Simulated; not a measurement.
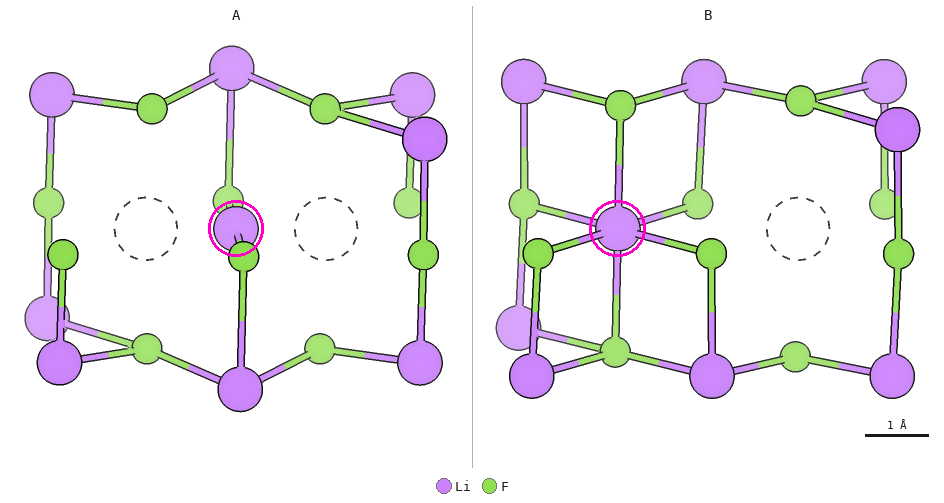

A vacancy jump of lithium in LiF (Fm-3m phase), in a cell of charge −1 (on a uniform background) with 15 atoms, whose images lie 5.8 Å apart. One frame is the relaxed vacancy; in the other the neighbouring Li atom (ringed) was set half-way along its jump of 2.88 Å and all atoms were relaxed in the symmetry of that start. Dashed circles mark empty sites. Style: ball-and-stick. Shown: the slice 3.8 Å thick through the jump, out to 4.2 Å from its middle, across the jump.

Computed with an electronic-structure code, DFT PBE, scalar-relativistic, plane waves, PAW. Set-up: plane-wave cutoff 420 eV; k-point mesh 4 × 4 × 4; occupations gaussian; smearing width 0.05 eV; no spin polarisation; atoms relaxed in a fixed cell; force threshold 0.02 eV/Å.

Q: What does the half-way point cost?

A: Frame A is the half-way start after relaxation. It lies 0.61 eV above the relaxed vacancy. The atom stays half-way, on the straight line. The symmetry of the start was kept and can hold it there, so for a path with one hump at the middle this is the barrier or an upper bound to it. There it has 2 F as nearest neighbours, the closest at 1.67 Å. The gap on the mesh is 8.47 eV with the relaxed vacancy and 8.16 eV half-way.

Limits of the set-up: the periodic images lie only 5.8 Å apart, so the values are limited by the cell's size; the cell is charged, on a uniform background, and energies carry no finite-size correction.

Cost: of two of the runs behind this (PBE relaxation; inputs of 15 atoms), the shorter took 3.4 s of wall time and the longer 8 s, on 4 threads (processor not recorded). Launch command: `dft run input.yaml --threads 4 --pin off --max-ram 9216MiB --backend cpu --events-out ev --progress --plain --runs-dir out`. The program was a development build.
